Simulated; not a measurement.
```xyz
20
Lattice="5.5644 0.0000 0.0000 0.0000 12.1605 0.0000 0.0000 0.0000 5.4104" Properties=species:S:1:pos:R:3 pbc="T T T"
Pb    0.0000    4.6356    4.0578
Pb    2.7822   10.7159    4.0578
Pb    0.0000    7.5249    1.3526
Pb    2.7822    1.4447    1.3526
Sb    0.0000    0.9668    4.0578
Sb    2.7822    7.0470    4.0578
Sb    0.0000   11.1938    1.3526
Sb    2.7822    5.1135    1.3526
O     1.2147    0.0000    2.7052
O     3.9969    6.0803    2.7052
O     1.5675    6.0803    0.0000
O     4.3497    0.0000    0.0000
O     1.5675    6.0803    2.7052
O     4.3497    0.0000    2.7052
O     1.2147    0.0000    0.0000
O     3.9969    6.0803    0.0000
Cl    0.0000    9.0693    4.0578
Cl    2.7822    2.9891    4.0578
Cl    0.0000    3.0912    1.3526
Cl    2.7822    9.1715    1.3526
```

Space group Cmcm; not relaxed (largest force 1.1 eV/Å); computed pressure about 4 GPa in this cell.

These are results of DFT, PAW plane waves, r2SCAN, not measurements.

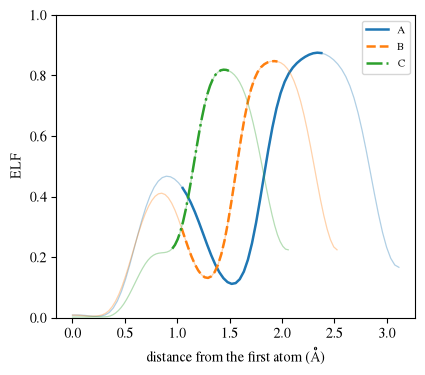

SbPbClO2. ELF along straight lines between neighbouring atoms. Thin, pale parts lie inside the atomic spheres.

Core electrons are frozen (PAW), and the valence fields are smoothed inside the atomic spheres.

> Which curve belongs to which contact (Pb–Cl, Pb–O and Sb–O)? The first atom named is at distance zero.

Curve A: Pb–Cl (3.12 Å): the ELF is about 0.10 at the midpoint: no localised pair shows between them. Curve B: Pb–O (2.52 Å): the ELF is about 0.15 at the midpoint; no shared electron pair shows on this line. Curve C: Sb–O (2.06 Å): the ELF peaks at about 0.80 in the valence shell of O, 0.6 Å from its nucleus, and is about 0.30 at the midpoint (no shared electron pair shows on this line).

The run behind this (10 atoms in its input) took 85 s on one thread (processor not recorded). The program was a development build.
